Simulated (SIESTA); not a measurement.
**A series of single points on ZnCdSe$_{2}$**

System: ZnCdSe$_{2}$ (P-4m2, 4 atoms in the cell).
Method: Kohn-Sham DFT of a periodic cell, PBEsol, PseudoDojo 0.4 standard, converted to PSML, no spin polarisation (SIESTA 5.4.2).

The 7 runs differ only in the geometry, by an even scaling of the cell at fixed fractional positions. The structure derives from a Materials Project entry.

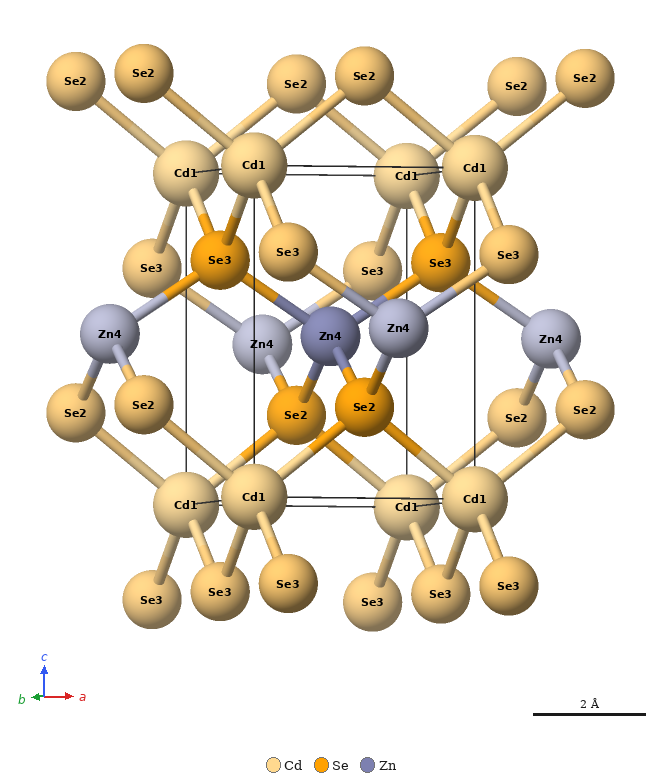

Figure 1. The structure of run 4 (ball-and-stick view of the cell of the calculation, seen at an oblique angle; neighbours outside the cell are drawn fainter; atoms are numbered from 1 in the order of the input). An atom can appear more than once, as a periodic image.

**Input of run 4**
```
SystemName                      ZnCdSe2
SystemLabel                     ZnCdSe2
NumberOfSpecies                 3
NumberOfAtoms                   4
%block ChemicalSpeciesLabel
  1  48 Cd
  2  34 Se
  3  30 Zn
%endblock ChemicalSpeciesLabel

LatticeConstant                 1.0 Ang
%block LatticeVectors
     4.1504522600     0.0000000000     0.0000000000
     0.0000000000     4.1504522600     0.0000000000
     0.0000000000     0.0000000000     5.9619723100
%endblock LatticeVectors
AtomicCoordinatesFormat         Fractional
%block AtomicCoordinatesAndAtomicSpecies
     0.0000000000     0.0000000000     0.0000000000  1  Cd
     0.5000000000     0.0000000000     0.2739225900  2  Se
     0.0000000000     0.5000000000     0.7260774100  2  Se
     0.5000000000     0.5000000000     0.5000000000  3  Zn
%endblock AtomicCoordinatesAndAtomicSpecies

%block kgrid.MonkhorstPack
    7   0   0  0.0
    0   7   0  0.0
    0   0   5  0.0
%endblock kgrid.MonkhorstPack
XC.Functional                   GGA
XC.Authors                      PBEsol
PAO.BasisSize                   DZP
PAO.EnergyShift                 0.003 Ry
Mesh.Cutoff                     800 Ry
OccupationFunction              FD
ElectronicTemperature           0.05 eV
MaxSCFIterations                120
SCF.MustConverge                false
SCF.Mixer.Method                Pulay
SCF.Mixer.Weight                0.25
SCF.Mixer.History               8
SCF.DM.Tolerance                5.0e-05
SCF.H.Tolerance                 1.0e-03 eV
WriteForces                     true
Charge.Mulliken                 end
%block PAO.Basis
  Cd 5
  n=4 0 2
    2.625 0.000
  n=5 0 2
    7.504 0.000
  n=4 1 2
    2.973 0.000
  n=5 1 1
    7.504
  n=4 2 2
    4.584 0.000
  Se 4
  n=4 0 2
    5.129 0.000
  n=4 1 2
    6.708 0.000
  n=3 2 2
    2.662 0.000
  n=4 2 1
    6.708
  Zn 5
  n=3 0 2
    2.276 0.000
  n=4 0 2
    6.317 0.000
  n=3 1 2
    2.537 0.000
  n=4 1 1
    6.317
  n=3 2 2
    4.164 0.000
%endblock PAO.Basis
```

Command:
```bash
siesta ZnCdSe2.fdf > ZnCdSe2.out 2>&1
```

Lattice vectors (Å) and fractional positions of run 4:
```
   4.150452    0.000000    0.000000
   0.000000    4.150452    0.000000
   0.000000    0.000000    5.961972
Cd  0.000000  0.000000  0.000000
Se  0.500000  0.000000  0.273923
Se  0.000000  0.500000  0.726077
Zn  0.500000  0.500000  0.500000
```

Run 6 differs from it as follows:
```diff
-     4.1504522600     0.0000000000     0.0000000000
-     0.0000000000     4.1504522600     0.0000000000
-     0.0000000000     0.0000000000     5.9619723100
+     4.2050697373     0.0000000000     0.0000000000
+     0.0000000000     4.2050697373     0.0000000000
+     0.0000000000     0.0000000000     6.0404283112
```

**Results, with one run withheld**

```csv
run,volume per atom (Å³),"free energy per atom, from the lowest run given (meV)",pressure (GPa),gap on the mesh (eV)
1,24.135,10.23,3.10,1.11
2,24.649,2.83,1.59,1.02
3,25.162,0.00,0.22,0.95
4,25.676,1.21,−0.93,0.87
5,26.189,5.84,−1.94,0.80
6,26.703,?,?,?
7,27.216,24.23,−3.73,0.67
```

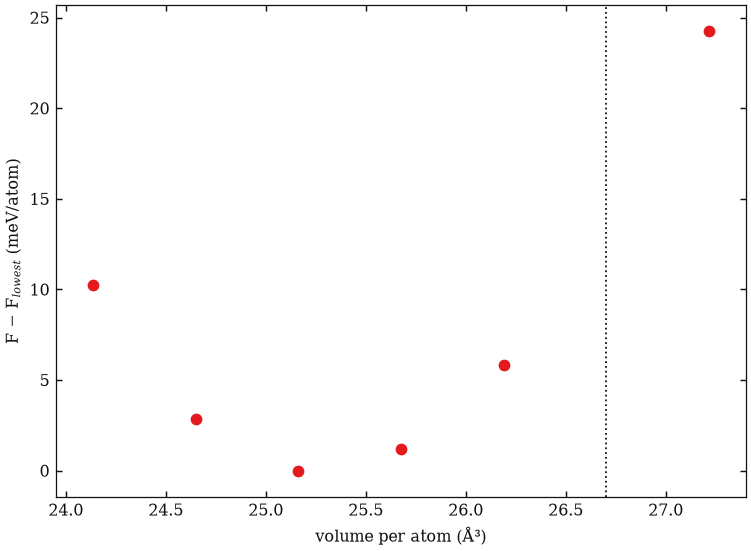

Figure 2. Free energy per atom of the runs given; the dotted line marks run 6.

Fit the runs given and predict run 6.

A cubic polynomial in V^(−2/3) (the Birch–Murnaghan form), fitted to the 6 runs given, misses them by at most 0.04 meV per atom. With x = V^(−2/3) − 0.11551 Å⁻², it reads F = 0.26387 − 1013.5 x + 7.7987e+05 x² + 3.9669e+06 x³ (meV per atom). At run 6 it gives 13.68 meV per atom, and the run itself gives 13.60. The slope of the fit gives a pressure −dF/dV of −2.88 GPa there, and the run prints −2.88 GPa. The fit has its minimum at 25.260 Å³ per atom, where V d²F/dV² gives 59.9 GPa. Cell shape and fractional positions are held, so this is the stiffness under even scaling; the relaxed bulk modulus wasn't computed. The gap on the mesh goes, without turning, from 1.11 eV in run 1 to 0.67 eV in run 7; run 6 has 0.74 eV. These are gaps of this functional on this mesh, which can miss the band edges; they aren't the measured gap.

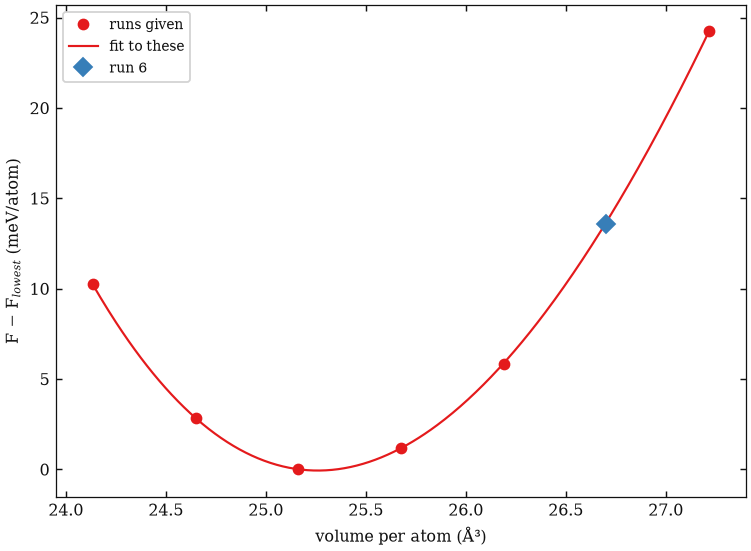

Figure 3. The fit and the withheld run.

**Some lines of the output (run 6)**
```
[...]
outcell: Cell volume (Ang**3)        :    106.8105
stepf: Fermi-Dirac step function
siesta: Etot    =    -17029.265754
siesta: FreeEng =    -17029.267728
        iscf     Eharris(eV)        E_KS(eV)     FreeEng(eV)     dDmax    Ef(eV) dHmax(eV)
siesta: E_KS(eV) =           -17043.6016
siesta: E_KS - E_eggbox =    -17043.6016
siesta: Etot    =    -17043.601569
siesta: FreeEng =    -17043.601578
siesta:         Fermi =      -4.176259
siesta: Cell volume =        106.810547 Ang**3
    Orbital volume contribution        =           2.796508 eV
```

Notes: Points of doubt noted for this run: mulliken charges of long orbitals; valence orbitals made in semicore potential. With a small basis of atomic orbitals these values can differ much from converged plane-wave results.

Timing: 7 timed runs behind this (PBEsol single point; inputs of 4 atoms) took 54 to 62 s of wall time each (median 57 s), on one thread of Intel Xeon 6975P-C (Granite Rapids). The hosts were shared, so the times are rough.
